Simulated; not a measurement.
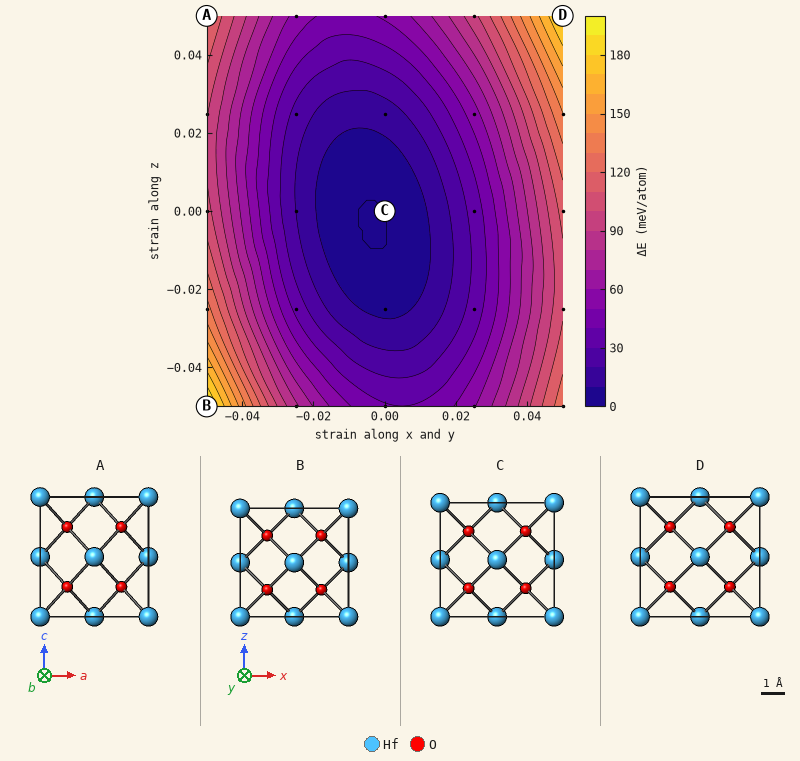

Energy scan for solid HfO$_{2}$ (Fm-3m), in which the cell is strained equally along x and y and separately along z, with the atoms kept at their fractional coordinates. x, y and z are the Cartesian axes of the input. The map is interpolated between the computed points (dots). The lettered frames are marked on it. A ball-and-stick model of the conventional cell (4 times the calculation's cell), seen along the b axis. Lengths and directions refer to the drawn axes.

Level of theory: DFT PBE, scalar-relativistic, plane waves, PAW. (plane-wave cutoff 420 eV; k-point mesh 8 × 8 × 8; occupations gaussian; smearing width 0.05 eV; no spin polarisation). Energies (free energies at the smearing named) are counted from the cell as listed in its source, which wasn't relaxed.

Where is the lowest point of the map, and what else does it tell?

Answer. In pairs of (strain along x and y; strain along z): the lowest computed point lies at (0.000, 0.000) (0.0 meV/atom), the highest at (−0.050, −0.050) (193.4 meV/atom). The valley is tilted: raising the in-plane strain is made harder by raising the strain along z. Over the ranges scanned the energy rises more along the first axis, the in-plane strain. The pressure runs from −27.7 GPa at (0.050, 0.050) to 47.8 GPa at (−0.050, −0.050). The frames lie at A (−0.050, 0.050): 121.8 meV/atom, B (−0.050, −0.050): 193.4 meV/atom, C (0.000, 0.000): 0.0 meV/atom, D (0.050, 0.050): 184.3 meV/atom.

Timing: 25 of the runs behind this (PBE single point; inputs of 3 atoms) needed 1.2 to 3.6 s of wall time each (median 2.2 s), on one thread of Arm Neoverse V1 or Intel Xeon Platinum 8259CL (Skylake/Cascade Lake). Launch command: `dft run input.yaml --threads 1 --pin off --max-ram 2560MiB --backend cpu --events-out ev --progress --plain --runs-dir out`. The hosts were shared, so the times are rough. The program was a development build.
